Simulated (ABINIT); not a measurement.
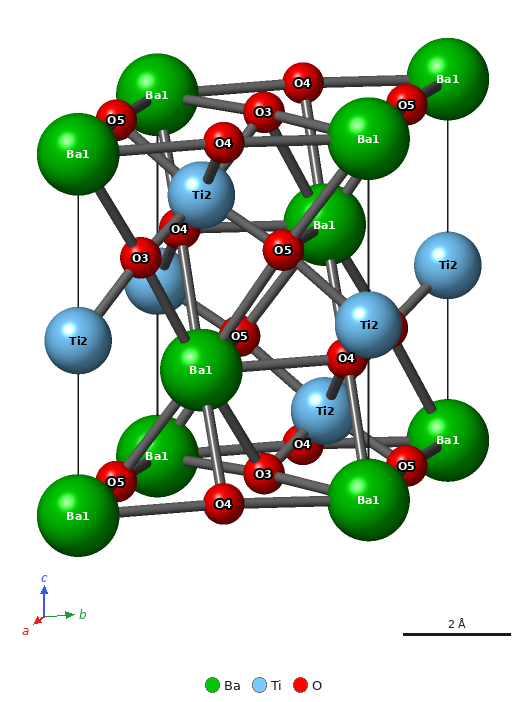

**Figure 1.** The input geometry (ball-and-stick view of the cell 3 times as large as that of the calculation, set on its symmetry axes, seen slightly off an axis; atoms are numbered from 1 in the order of the input).

**Berry calculation, with input and output: BaTiO3**

- system: BaTiO3 (R3m, 5 atoms in the cell)
- method: Kohn-Sham DFT of a periodic cell, LDA, PseudoDojo NC SR LDA v0.4.1 standard, no spin polarisation (ABINIT 10.8.3)

The structure derives from an entry of the Crystallography Open Database.

The program's output
```
.Version 10.8.3 of ABINIT
 Symmetries : space group R3 m (#160); Bravais hR (rhombohedral)
================================================================================
 Values of the parameters that define the memory need of the present run
     intxc =       0    ionmov =       0      iscf =       7    lmnmax =       6
     lnmax =       6     mgfft =      45  mpssoang =       3    mqgrid =    3001
     natom =       5  nloc_mem =       1    nspden =       1   nspinor =       1
    nsppol =       1      nsym =       6    n1xccc =    2501    ntypat =       3
    occopt =       1   xclevel =       1
       mpw =        4337          nfft =       91125          nkpt =         125
================================================================================
================================================================================

--------------------------------------------------------------------------------
------------- Echo of variables that govern the present computation ------------
--------------------------------------------------------------------------------
 -outvars: echo values of preprocessed input variables --------
            acell      7.5668413483E+00  7.5668413483E+00  7.5668413483E+00 Bohr
              amu      1.37327000E+02  4.78800000E+01  1.59994000E+01
         berryopt          -1
           diemac      6.00000000E+00
             ecut      3.50000000E+01 Hartree
                       outvar_i_n : Printing only first  50 k-points.
              ixc           7
                       outvar_i_n : Printing only first  50 k-points.
           kptopt           3
         kptrlatt        5    0    0      0    5    0      0    0    5
          kptrlen      3.78342067E+01
            natom           5
            nband          20
            ngfft          45      45      45
             nkpt         125
            nstep          80
             nsym           6
           ntypat           3
           prtden           0
        prtebands           0
           prteig           0
            prtwf           0
            rprim      7.0610024680E-01  4.0766716760E-01  5.7899043330E-01
                      -7.0610024680E-01  4.0766716760E-01  5.7899043330E-01
                       0.0000000000E+00 -8.1533433520E-01  5.7899043330E-01
          spgroup         160
           tolvrs      1.00000000E-13
            typat      1  2  3  3  3
                       outvars : Printing only first  50 k-points.
           xangst      0.0000000000E+00  0.0000000000E+00  0.0000000000E+00
                       1.0939338586E-16  2.1729004658E-16  3.3697849399E+00
                       1.3885197404E+00 -8.0166224595E-01  2.3988417456E+00
                      -1.3885197404E+00 -8.0166224595E-01  2.3988417456E+00
                      -3.9676392794E-16  1.6033244919E+00  2.3988417456E+00
            xcart      0.0000000000E+00  0.0000000000E+00  0.0000000000E+00
                       2.0672353927E-16  4.1061867792E-16  6.3679706395E+00
                       2.6239220297E+00 -1.5149220903E+00  4.5331539186E+00
                      -2.6239220297E+00 -1.5149220903E+00  4.5331539186E+00
                      -7.4977516044E-16  3.0298441807E+00  4.5331539186E+00
             xred      0.0000000000E+00  0.0000000000E+00  0.0000000000E+00
                       4.8450000000E-01  4.8450000000E-01  4.8450000000E-01
                       5.0860000000E-01  1.7500000000E-02  5.0860000000E-01
                       1.7500000000E-02  5.0860000000E-01  5.0860000000E-01
                       5.0860000000E-01  5.0860000000E-01  1.7500000000E-02
            znucl       56.00000   22.00000    8.00000

================================================================================

 chkinp: Checking input parameters for consistency.

================================================================================
== DATASET  1 ==================================================================

--- !DatasetInfo
iteration_state: {dtset: 1, }
dimensions: {natom: 5, nkpt: 125, mband: 20, nsppol: 1, nspinor: 1, nspden: 1, mpw: 4337, }
cutoff_energies: {ecut:  35.0, pawecutdg:  -1.0, }
electrons: {nelect:   4.00000000E+01, charge:   0.00000000E+00, occopt:   1.00000000E+00, tsmear:   1.00000000E-02, }
meta: {optdriver: 0, ionmov: 0, optcell: 0, iscf: 7, paral_kgb: 0, }
...

 Exchange-correlation functional for the present dataset will be:
  LDA: Perdew-Wang 92 LSD fit to Ceperley-Alder data - ixc=7
  J.P.Perdew and Y.Wang, PRB 45, 13244 (1992)

 Real(R)+Recip(G) space primitive vectors, cartesian coordinates (Bohr,Bohr^-1):
 R(1)=  5.3429485  3.0847528  4.3811288  G(1)=  0.0935813  0.0540292  0.0760839
 R(2)= -5.3429485  3.0847528  4.3811288  G(2)= -0.0935813  0.0540292  0.0760839
 R(3)=  0.0000000 -6.1695056  4.3811288  G(3)=  0.0000000 -0.1080584  0.0760839
 Unit cell volume ucvol=  4.3325005E+02 bohr^3
 Angles (23,13,12)=  8.98370000E+01  8.98370000E+01  8.98370000E+01 degrees

 getcut: wavevector=  0.0000  0.0000  0.0000  ngfft=  45  45  45
         ecut(hartree)=     35.000   => boxcut(ratio)=   2.18345

--- Pseudopotential description ------------------------------------------------
- pspini: atom type   1  psp file is ./Ba.upf
  56.00000  10.00000  180309                  znucl, zion, pspdat
12 -1012 2 -1 1912                            pspcod,pspxc,lmax,lloc,mmax
     nproj     2     2     2

- pspini: atom type   2  psp file is ./Ti.upf
  22.00000  12.00000  180309                  znucl, zion, pspdat
12 -1012 2 -1 1568                            pspcod,pspxc,lmax,lloc,mmax
     nproj     2     2     2

- pspini: atom type   3  psp file is ./O.upf
   8.00000   6.00000  201201                  znucl, zion, pspdat
12 -1012 2 -1 926                             pspcod,pspxc,lmax,lloc,mmax
     nproj     2     2     1

   2.38488445E+03                                ecore*ucvol(ha*bohr**3)
--------------------------------------------------------------------------------

  initberry: for direction 1, nkstr =   5, nstr =     25
  initberry: for direction 2, nkstr =   5, nstr =     25
  initberry: for direction 3, nkstr =   5, nstr =     25

================================================================================

--- !BeginCycle
iteration_state: {dtset: 1, }
solver: {iscf: 7, nstep: 80, nline: 4, wfoptalg: 0, }
tolerances: {tolvrs: 1.00E-13, }
...

     iter   Etot(hartree)      deltaE(h)  residm     vres2
 ETOT  1  -136.78994765091    -1.368E+02 2.509E-01 1.324E+03
 ETOT  2  -133.91370636846     2.876E+00 3.711E-02 1.325E+04
 ETOT  3  -137.33683869509    -3.423E+00 5.330E-02 1.812E+02
 ETOT  4  -137.35515981318    -1.832E-02 2.462E-01 1.466E+02
 ETOT  5  -137.39172088890    -3.656E-02 6.574E-03 1.958E+01
 ETOT  6  -137.39388014690    -2.159E-03 1.869E-03 7.138E+00
 ETOT  7  -137.39541622386    -1.536E-03 2.399E-04 5.128E-01
 ETOT  8  -137.39558925452    -1.730E-04 7.743E-05 9.147E-02
 ETOT  9  -137.39561852375    -2.927E-05 2.154E-05 5.049E-03
 ETOT 10  -137.39562041549    -1.892E-06 7.028E-06 1.674E-03
 ETOT 11  -137.39562076884    -3.534E-07 2.238E-06 8.528E-04
 ETOT 12  -137.39562093202    -1.632E-07 7.144E-07 1.589E-04
 ETOT 13  -137.39562097207    -4.005E-08 2.471E-07 3.428E-06
 ETOT 14  -137.39562097819    -6.120E-09 7.442E-08 1.929E-06
 ETOT 15  -137.39562098017    -1.979E-09 2.603E-08 1.273E-06
 ETOT 16  -137.39562098075    -5.754E-10 7.893E-09 7.426E-07
 ETOT 17  -137.39562098097    -2.213E-10 2.809E-09 4.167E-07
 ETOT 18  -137.39562098112    -1.477E-10 8.451E-10 1.025E-07
 ETOT 19  -137.39562098115    -3.720E-11 3.054E-10 9.469E-09
 ETOT 20  -137.39562098116    -6.310E-12 9.139E-11 2.652E-10
 ETOT 21  -137.39562098116    -4.604E-12 3.335E-11 5.704E-10
 ETOT 22  -137.39562098117    -4.263E-13 9.941E-12 2.859E-10
 ETOT 23  -137.39562098116     2.075E-12 3.654E-12 9.315E-11
 ETOT 24  -137.39562098116    -8.527E-13 1.087E-12 3.972E-11
 ETOT 25  -137.39562098117    -1.876E-12 4.049E-13 8.389E-12
 ETOT 26  -137.39562098117     4.832E-13 1.189E-13 5.041E-12
 ETOT 27  -137.39562098117    -1.791E-12 4.476E-14 7.631E-13
 ETOT 28  -137.39562098117     1.734E-12 1.308E-14 1.355E-13
 ETOT 29  -137.39562098116     2.530E-12 4.948E-15 8.093E-14

 At SCF step   29       vres2   =  8.09E-14 < tolvrs=  1.00E-13 =>converged.

 Computing the polarization (Berry phase) for reciprocal vector:
  0.20000  0.00000  0.00000 (in reduced coordinates)
  0.01872  0.01081  0.01522 (in cartesian coordinates - atomic units)
 Number of strings:    25
 Number of k points in string:    5

 Summary of the results
 Electronic Berry phase    -2.490900677E-01
            Ionic phase     2.220000000E-02
            Total phase    -2.268900677E-01
    Remapping in [-1,1]    -2.268900677E-01

           Polarization    -3.962670716E-03 (a.u. of charge)/bohr^2
           Polarization    -2.267232790E-01 C/m^2

 Computing the polarization (Berry phase) for reciprocal vector:
  0.00000  0.20000  0.00000 (in reduced coordinates)
 -0.01872  0.01081  0.01522 (in cartesian coordinates - atomic units)
 Number of strings:    25
 Number of k points in string:    5

 Summary of the results
 Electronic Berry phase    -2.490900671E-01
            Ionic phase     2.220000000E-02
            Total phase    -2.268900671E-01
    Remapping in [-1,1]    -2.268900671E-01

           Polarization    -3.962670705E-03 (a.u. of charge)/bohr^2
           Polarization    -2.267232783E-01 C/m^2

 Computing the polarization (Berry phase) for reciprocal vector:
  0.00000  0.00000  0.20000 (in reduced coordinates)
  0.00000 -0.02161  0.01522 (in cartesian coordinates - atomic units)
 Number of strings:    25
 Number of k points in string:    5

 Summary of the results
 Electronic Berry phase    -2.490900680E-01
            Ionic phase     2.220000000E-02
            Total phase    -2.268900680E-01
    Remapping in [-1,1]    -2.268900680E-01

           Polarization    -3.962670721E-03 (a.u. of charge)/bohr^2
           Polarization    -2.267232792E-01 C/m^2

 Polarization in cartesian coordinates (a.u.):
 (the sum of the electronic and ionic Berry phase has been folded into [-1, 1])
     Electronic berry phase:       -0.787007978E-11   0.813925171E-11  -0.755657607E-02
     Ionic:                        -0.109494168E-16   0.189850513E-16   0.673475223E-03
     Total:                        -0.787009101E-11   0.813927025E-11  -0.688310085E-02

 Polarization in cartesian coordinates (C/m^2):
 (the sum of the electronic and ionic Berry phase has been folded into [-1, 1])
     Electronic berry phase:       -0.450284775E-09   0.465685384E-09  -0.432347734E+00
     Ionic:                        -0.626468321E-15   0.108622527E-14   0.385327275E-01
     Total:                        -0.450285418E-09   0.465686445E-09  -0.393815007E+00

 Cartesian components of stress tensor (hartree/bohr^3)
  sigma(1 1)=  2.42709310E-04  sigma(3 2)=  0.00000000E+00
  sigma(2 2)=  2.42709308E-04  sigma(3 1)=  0.00000000E+00
  sigma(3 3)=  2.44003306E-04  sigma(2 1)=  0.00000000E+00

--- !ResultsGS
iteration_state: {dtset: 1, }
comment   : Summary of ground state results
lattice_vectors:
- [  5.3429485,   3.0847528,   4.3811288, ]
- [ -5.3429485,   3.0847528,   4.3811288, ]
- [  0.0000000,  -6.1695056,   4.3811288, ]
lattice_lengths: [   7.56684,    7.56684,    7.56684, ]
lattice_angles: [ 89.837,  89.837,  89.837, ] # degrees, (23, 13, 12)
lattice_volume:   4.3325005E+02
convergence: {deltae:  2.530E-12, res2:  8.093E-14, residm:  4.948E-15, diffor: null, }
etotal    :  -1.37395621E+02
entropy   :   0.00000000E+00
fermie    :   2.23702659E-01
cartesian_stress_tensor: # hartree/bohr^3
- [  2.42709310E-04,   0.00000000E+00,   0.00000000E+00, ]
- [  0.00000000E+00,   2.42709308E-04,   0.00000000E+00, ]
- [  0.00000000E+00,   0.00000000E+00,   2.44003306E-04, ]
pressure_GPa:  -7.1534E+00
xred      :
- [  0.0000E+00,   0.0000E+00,   0.0000E+00, Ba]
- [  4.8450E-01,   4.8450E-01,   4.8450E-01, Ti]
- [  5.0860E-01,   1.7500E-02,   5.0860E-01,  O]
- [  1.7500E-02,   5.0860E-01,   5.0860E-01,  O]
- [  5.0860E-01,   5.0860E-01,   1.7500E-02,  O]
cartesian_forces: # hartree/bohr
- [ -5.37265308E-21,   3.65087142E-20,  -3.06785213E-03, ]
- [  2.14705890E-21,   4.12057828E-20,  -1.80313958E-04, ]
- [ -2.66873508E-04,   1.54079491E-04,   1.08272203E-03, ]
- [  2.66873508E-04,   1.54079491E-04,   1.08272203E-03, ]
- [  2.28724481E-20,  -3.08158983E-04,   1.08272203E-03, ]
force_length_stats: {min:   1.80313958E-04, max:   3.06785213E-03, mean:   1.32506613E-03, }
...

 Integrated electronic density in atomic spheres:
 ------------------------------------------------
 Atom  Sphere_radius  Integrated_density
    1        2.00000          5.27721152
    2        2.00000          9.46050338
    3        2.00000          6.19691679
    4        2.00000          6.19691679
    5        2.00000          6.19691679
================================================================================

 ----iterations are completed or convergence reached----

 Mean square residual over all n,k,spin=   25.843E-19; max=  49.482E-16
 reduced coordinates (array xred) for    5 atoms
       0.000000000000      0.000000000000      0.000000000000
       0.484500000000      0.484500000000      0.484500000000
       0.508600000000      0.017500000000      0.508600000000
       0.017500000000      0.508600000000      0.508600000000
       0.508600000000      0.508600000000      0.017500000000
 rms dE/dt=  7.1302E-03; max dE/dt=  1.3443E-02; dE/dt below (all hartree)
    1       0.013442941514      0.013442941514      0.013442941514
    2       0.000792265010      0.000792265010      0.000792265010
    3      -0.003790663986     -0.006642446824     -0.003790663986
    4      -0.006642446824     -0.003790663986     -0.003790663986
    5      -0.003790663986     -0.003790663986     -0.006642446824

 cartesian coordinates (angstrom) at end:
    1      0.00000000000000     0.00000000000000     0.00000000000000
    2      0.00000000000000     0.00000000000000     3.36978493985099
    3      1.38851974037647    -0.80166224595060     2.39884174562355
    4     -1.38851974037647    -0.80166224595060     2.39884174562354
    5     -0.00000000000000     1.60332449190121     2.39884174562355

 cartesian forces (hartree/bohr) at end:
    1     -0.00000000000000     0.00000000000000    -0.00306785212958
    2      0.00000000000000     0.00000000000000    -0.00018031395781
    3     -0.00026687350767     0.00015407949148     0.00108272202913
    4      0.00026687350767     0.00015407949148     0.00108272202913
    5      0.00000000000000    -0.00030815898296     0.00108272202913
 frms,max,avg= 9.3971544E-04 3.0678521E-03   0.000E+00  0.000E+00 -5.219E-07 h/b

 cartesian forces (eV/Angstrom) at end:
    1     -0.00000000000000     0.00000000000000    -0.15775529932176
    2      0.00000000000000     0.00000000000000    -0.00927211651167
    3     -0.01372318752826     0.00792308601290     0.05567580527781
    4      0.01372318752826     0.00792308601290     0.05567580527781
    5      0.00000000000000    -0.01584617202580     0.05567580527781
 frms,max,avg= 4.8322111E-02 1.5775530E-01   0.000E+00  0.000E+00 -2.684E-05 e/A
 length scales=  7.566841348300  7.566841348300  7.566841348300 bohr
              =  4.004199997322  4.004199997322  4.004199997322 angstroms
 Fermi (or HOMO) energy (hartree) =   0.22370   Average Vxc (hartree)=  -0.43839
 Eigenvalues (hartree) for nkpt= 125  k points:
 kpt#   1, nband= 20, wtk=  0.00800, kpt=  0.0000  0.0000  0.0000 (reduced coord)
  -1.81578   -0.95594   -0.95594   -0.95558   -0.67944   -0.37707   -0.35108   -0.35108
  -0.13307   -0.13307   -0.13297    0.14659    0.14667    0.14667    0.17904    0.17904
   0.18792    0.20860    0.21388    0.21388
 prteigrs : prtvol=0 or 1, do not print more k-points.

--- !EnergyTerms
iteration_state     : {dtset: 1, }
comment             : Components of total free energy in Hartree
kinetic             :  6.26654296985909E+01
hartree             :  2.99807778241335E+01
xc                  : -2.77476458616710E+01
Ewald energy        : -1.03236698731937E+02
psp_core            :  5.50463743648169E+00
local_psp           : -1.00745334421963E+02
non_local_psp       : -3.81678692479857E+00
total_energy        : -1.37395620981163E+02
total_energy_eV     : -3.73872531102483E+03
band_energy         : -1.09204140752326E+01
...

 Cartesian components of stress tensor (hartree/bohr^3)
  sigma(1 1)=  2.42709310E-04  sigma(3 2)=  0.00000000E+00
  sigma(2 2)=  2.42709308E-04  sigma(3 1)=  0.00000000E+00
  sigma(3 3)=  2.44003306E-04  sigma(2 1)=  0.00000000E+00

-Cartesian components of stress tensor (GPa)         [Pressure= -7.1534E+00 GPa]
- sigma(1 1)=  7.14075445E+00  sigma(3 2)=  0.00000000E+00
- sigma(2 2)=  7.14075438E+00  sigma(3 1)=  0.00000000E+00
- sigma(3 3)=  7.17882511E+00  sigma(2 1)=  0.00000000E+00

== END DATASET(S) ==============================================================
================================================================================

 -outvars: echo values of variables after computation  --------
            acell      7.5668413483E+00  7.5668413483E+00  7.5668413483E+00 Bohr
           etotal     -1.3739562098E+02
            fcart     -5.3726530818E-21  3.6508714191E-20 -3.0678521296E-03
                       2.1470588992E-21  4.1205782795E-20 -1.8031395781E-04
                      -2.6687350767E-04  1.5407949148E-04  1.0827220291E-03
                       2.6687350767E-04  1.5407949148E-04  1.0827220291E-03
                       2.2872448053E-20 -3.0815898296E-04  1.0827220291E-03
            rprim      7.0610024680E-01  4.0766716760E-01  5.7899043330E-01
                      -7.0610024680E-01  4.0766716760E-01  5.7899043330E-01
                       0.0000000000E+00 -8.1533433520E-01  5.7899043330E-01
           strten      2.4270931042E-04  2.4270930819E-04  2.4400330602E-04
                       0.0000000000E+00  0.0000000000E+00  0.0000000000E+00
           xangst      0.0000000000E+00  0.0000000000E+00  0.0000000000E+00
                       1.0939338586E-16  2.1729004658E-16  3.3697849399E+00
                       1.3885197404E+00 -8.0166224595E-01  2.3988417456E+00
                      -1.3885197404E+00 -8.0166224595E-01  2.3988417456E+00
                      -3.9676392794E-16  1.6033244919E+00  2.3988417456E+00
             xred      0.0000000000E+00  0.0000000000E+00  0.0000000000E+00
                       4.8450000000E-01  4.8450000000E-01  4.8450000000E-01
                       5.0860000000E-01  1.7500000000E-02  5.0860000000E-01
                       1.7500000000E-02  5.0860000000E-01  5.0860000000E-01
                       5.0860000000E-01  5.0860000000E-01  1.7500000000E-02
 Calculation completed.
```

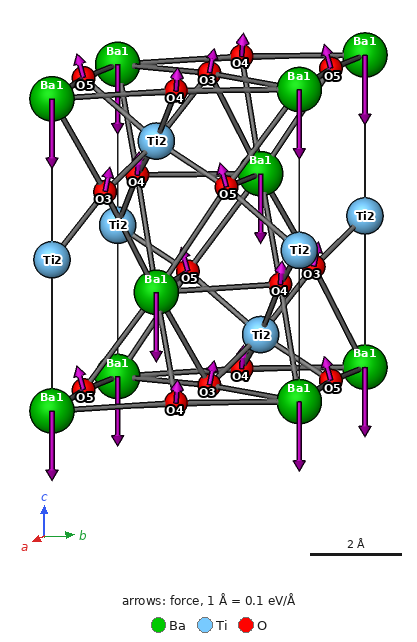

**Figure 2.** Forces on the atoms as pink arrows (ball-and-stick view of the cell 3 times as large as that of the calculation, set on its symmetry axes, seen slightly off an axis; atoms are numbered from 1 in the order of the input); the smallest are left out. The largest act on Ba1 (0.16 eV/Å); all 3 O atoms (0.06 eV/Å). The geometry is not a stationary point of this energy.

The run was set up as follows.

The input
```
# Pseudopotentials
pp_dirpath "./"
pseudos "Ba.upf, Ti.upf, O.upf"

# Structure
acell 7.5668413483 7.5668413483 7.5668413483
rprim
     0.7061002468     0.4076671676     0.5789904333
    -0.7061002468     0.4076671676     0.5789904333
     0.0000000000    -0.8153343352     0.5789904333
ntypat 3
znucl 56 22 8
natom 5
typat 1 2 3 3 3
xred
            0.0            0.0            0.0
   0.4845000000   0.4845000000   0.4845000000
   0.5086000000   0.0175000000   0.5086000000
   0.0175000000   0.5086000000   0.5086000000
   0.5086000000   0.5086000000   0.0175000000

# Plane-wave basis
ecut 35.0

# k points
kptopt 3
ngkpt 5 5 5
nshiftk 1
shiftk 0.0 0.0 0.0
istwfk *1

# Exchange and correlation
ixc 7

# Bands and occupations
nband 20
occopt 1

# SCF cycle
nstep 80
diemac 6.0
tolvrs 1.0e-13

# Output
iomode 3
prteig 0
prtebands 0
prtwf 0
prtden 0

# Berry phase
berryopt -1
rfdir 1 1 1
```

Command:
```bash
abinit run.abi > log 2>&1
```

Summary

- outcome: converged
- space group (tolerance 0.01 Å): R3m (160)
- electrons treated: 40
- free energy: −3738.7253 eV
- Fermi energy of the self-consistent step: 6.087 eV
- pressure: −7.15 GPa
- largest force (length of the vector): 0.158 eV/Å
- hardware: 1 thread of Intel Xeon (Granite Rapids), 32 GiB of memory available, shared host
- wall time: 12 min
- peak memory: 0.25 GiB

Remarks

Points of doubt noted for this run: cutoff too low for stress; dojo041 ba apart from other sets. The cell is under a tension of 7.2 GPa at this level, so it is not at its volume of zero pressure.
